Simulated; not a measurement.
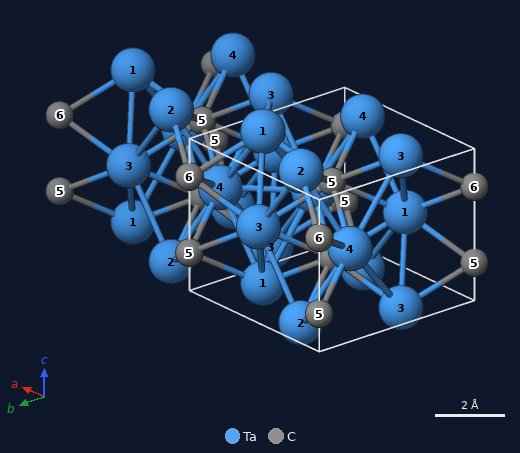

This is a symmetric starting cell of Ta2C (made from another compound by putting C in place of Si). The picture is a ball-and-stick view of the conventional cell (2 times the calculation's cell), repeated 2 × 1 × 1 with one cell outlined, seen from a free direction. Lengths and directions refer to the drawn axes.

The calculation used DFT PBE, scalar-relativistic, plane waves, PAW. Set-up: plane-wave cutoff 420 eV; k-point mesh 10 × 10 × 10; occupations gaussian; smearing width 0.1 eV; no spin polarisation.

Change: All lengths are scaled by +3.4 % (volume +10.6 %), the atoms keeping their fractional coordinates. No relaxation follows. The starting cell wasn't computed here and needn't be at equilibrium, so the pressure needn't be due to the change alone.

### What is the effect?

Near-neighbour distances before and after: Ta–Ta 3.082 → 3.187 Å, Ta–Ta 2.804 → 2.899 Å, Ta–Ta 2.724 → 2.817 Å, C–Ta 2.510 → 2.595 Å. The space group stays I4/mcm (No. 140). The pressure is −30.7 GPa (not all of it need come from the change, since the unchanged cell can be under pressure at this level too). The principal stresses (compression positive) are −17.6 GPa along c and −37.2 GPa across it. The largest forces, 1.3 eV/Å, act on Ta1, Ta2, Ta3 and Ta4; on Ta1 it points along [−1 1 0].

The changed structure in the same view:

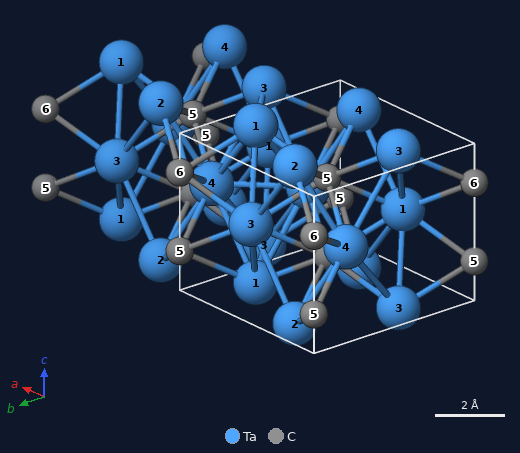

Cost: the PBE single point behind this (6 atoms in its input) needed 18 s of wall time on one thread (processor not recorded). The program was a development build.
